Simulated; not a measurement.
Cell and atoms:

```yaml
crystal:
  lattice:
    - [3.01600, 3.01600, 0.00000]
    - [-3.01600, 3.01600, 0.00000]
    - [0.00000, 0.00000, 4.21450]
  atoms:
    - { symbol: O, position: [0.00000, 0.50000, 0.00000] }
    - { symbol: Co, position: [0.00000, 0.00000, 0.00000] }
    - { symbol: O, position: [0.00000, 0.00000, 0.50000] }
    - { symbol: O, position: [0.50000, 0.00000, 0.00000] }
    - { symbol: Co, position: [0.00000, 0.50000, 0.50000] }
    - { symbol: Co, position: [0.50000, 0.50000, 0.00000] }
    - { symbol: O, position: [0.50000, 0.50000, 0.50000] }
    - { symbol: Co, position: [0.50000, 0.00000, 0.50000] }
```

Work out the structure from the coordinates.

Answer. The structure is one of CoO. Strictly the space group is I4/mmm (No. 139, within 0.01 Å). It is a distorted form of a face-centred cubic structure, space group Fm-3m (No. 225) within 0.25 Å: rock salt (NaCl type). Cell content: 4 Co, 4 O, that is 4 formula units. O is linked to six Co in an octahedral arrangement at 2.11 to 2.13 Å. Around each Co lie six O in an octahedral arrangement at 2.11 to 2.13 Å. The bonds build a three-dimensional framework.

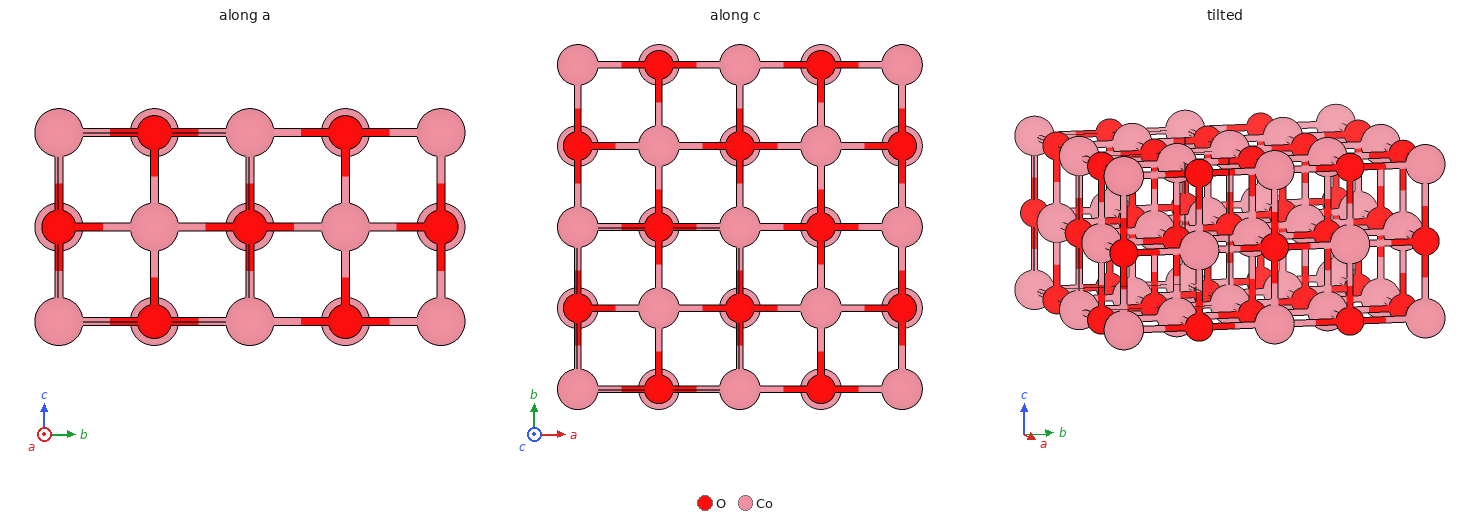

The image is a ball-and-stick drawing of a crystal, viewed along the a axis, along the c axis and slightly off an axis. The drawn cell (a repeat of the simulation cell) (solid box) is repeated to 2×2×1 cells.

Starting structure: a structure as deposited in the Crystallography Open Database. Earlier steps of the study may have refined or changed the cell and positions. It went into a calculation with the program.

A run of the PBE single point behind this (2 atoms in its input) took 4.2 s on one thread of Intel Xeon Platinum 8259CL (Skylake/Cascade Lake). Launch command: `dft run input.yaml --threads 1 --pin off --max-ram 2560MiB --backend cpu --events-out ev --progress --plain --runs-dir out`. The host was shared, so the time is rough. The program was a development build.
